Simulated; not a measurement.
# A point defect in BaTiO3: what the electrons do

Supercell: a = 8.00 Å, b = 8.00 Å, c = 8.04 Å, α = 90.00°, β = 90.00°, γ = 90.00°.

Theory: DFT PBE, scalar-relativistic, plane waves, PAW.

Core electrons are frozen (PAW), so the maps are meaningful between the atoms, not at the nuclei.

### 1. The defect

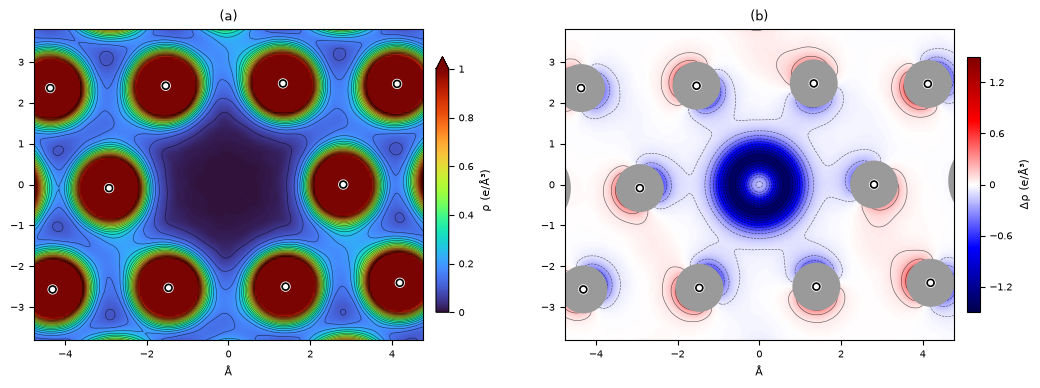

A point defect in BaTiO3, in a 40-site supercell (relaxed): (a) valence pseudo-density and (b) its difference from the perfect crystal, on a plane through the defect site (centre) and two of its neighbours; periodic copies of the defect may show near the edges. Circles mark nuclei; grey discs cover the cores in (b).

Host space group P4mm; k mesh 2×2×2, Gaussian smearing of 0.05 eV; spin-polarised. Periodic copies of the defect are only 8.0 Å apart, so its states may overlap. The defect started at one place with small seeded moments; other sites and spin states weren't tried.

Which defect is it: interstitial H, a barium vacancy or interstitial Li?

Answer. A barium vacancy: the site holds no atom, and the density that its bonds or shells gave is missing. Counted by group (filled d shells left out), the cell holds 2 valence electrons fewer than the perfect one.

### 2. Spin

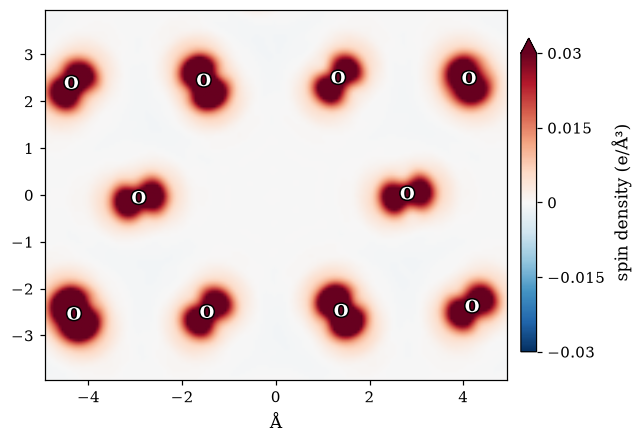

A barium vacancy in BaTiO3 (40-site supercell, relaxed). Spin density (up less down): a map on a plane through the defect site (centre) and two of its neighbours; periodic copies of the defect may show near the edges.

What does the spin density show?

Answer. The supercell carries 0.7 μB, not a whole number, so levels are partly filled under the smearing.
- The unpaired spin is spread over 24 of the cell's 24 O atoms, so it isn't localised in this cell: about 50 % lies on the twelve atoms within 3.0 Å of the site, out of 39.
- Shares are sums over atomic cells sized by the Bader volumes.
- The cell has no gap at its Fermi level, so the moment rests on partly filled levels; PBE's spreading of carriers and the small cell can cause this, and an isolated defect may keep a whole moment.

### 3. States near the Fermi level

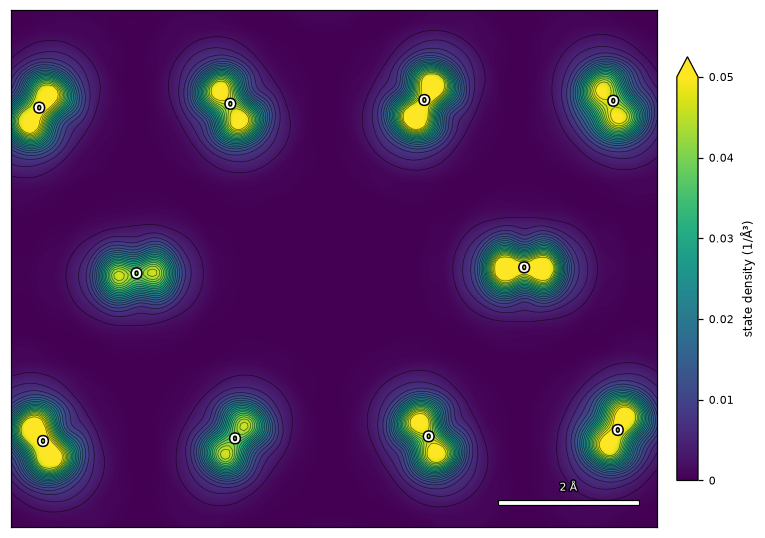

A barium vacancy in BaTiO3 (40-site supercell, relaxed). Density of the Kohn–Sham states between −0.25 and +0.25 eV from the Fermi level, scaled to one electron: a map on a plane through the defect site (centre) and two of its neighbours; periodic copies of the defect may show near the edges.

Is this a localised defect state, and where does it sit?

Answer. The summed density of these states is spread over much of the cell: about 45 % lies on the twelve atoms within 3.0 Å of the site, out of 39.
- Shares are sums over atomic cells sized by the Bader volumes.
- Projected on a minimal set of atomic orbitals, a measure other than the cells, its character is O 2p (over 95 %).
- The window holds 3.0 one-electron states a cell.
- The perfect supercell's gap on this k mesh is 1.8 eV (semilocal functionals narrow gaps, and a coarse mesh can miss the band edges).
- The defect cell has no gap at its Fermi level, and these states belong to a host band.

### 4. Changing the charge

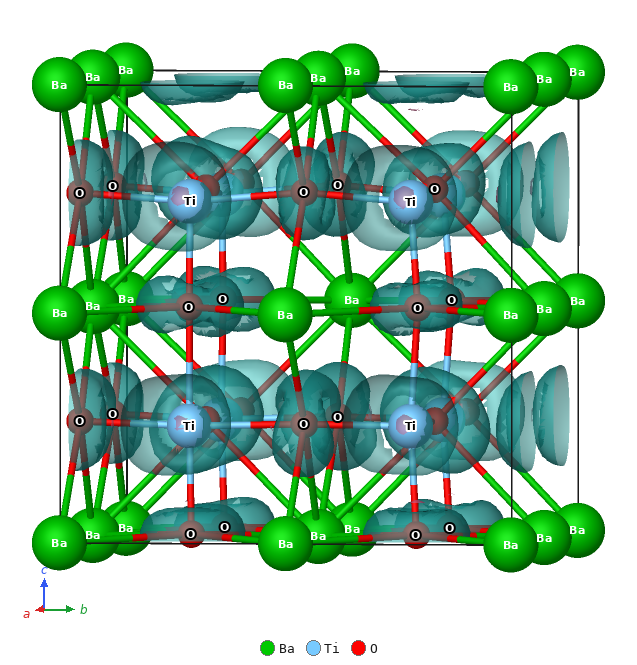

*A barium vacancy in BaTiO3 (40-site supercell, charge −2 at the neutral defect's positions). Change of density from the neutral defect, for each electron added, positive where density is gained: teal surfaces at +0.004 and pink ones at −0.004 1/Å³, in the supercell (defect at the centre) seen at an oblique angle (the regions close to the nuclei are left out). Cores are masked to 1.0 Å (Ba), 1.0 Å (Ti) and 0.6 Å (O).*

Host space group P4mm; k mesh 2×2×2, Gaussian smearing of 0.05 eV; spin-polarised; the charge is compensated by a uniform background, with no correction for the cell's size. Periodic copies of the defect are only 8.0 Å apart, so its states may overlap. The defect started at one place with small seeded moments; other sites and spin states weren't tried.

Does the defect hold the charge?

Answer. The map is the change of the whole density, so it holds the host's screening as well as the carrier: under 10 % of it stands above the even share that like atoms far from the site hold, and about 40 % lies on the twelve atoms within 3.0 Å of the site, out of 39.
Shares are sums over atomic cells sized by the Bader volumes.
The moment goes from 0.7 to 0.0 μB; a value that isn't whole means levels partly filled under the smearing.
The neutral cell has no gap at its Fermi level: its highest electrons sit in a partly filled band, so moments needn't be whole; PBE's narrow gaps, its spreading of carriers and the small cell can add to this.

Cost: 5 timed runs behind this (inputs of 39 to 40 atoms) needed 6.9 s to 3.3 min of wall time each (median 2.1 min), on 4 threads of Intel Xeon Platinum 8488C (Sapphire Rapids). Launch command: `dft run input.yaml --threads 4 --pin off --max-ram 10240MiB --backend cpu --events-out ev --progress --plain --runs-dir out`. The machines were shared with other jobs. The program was a development build.
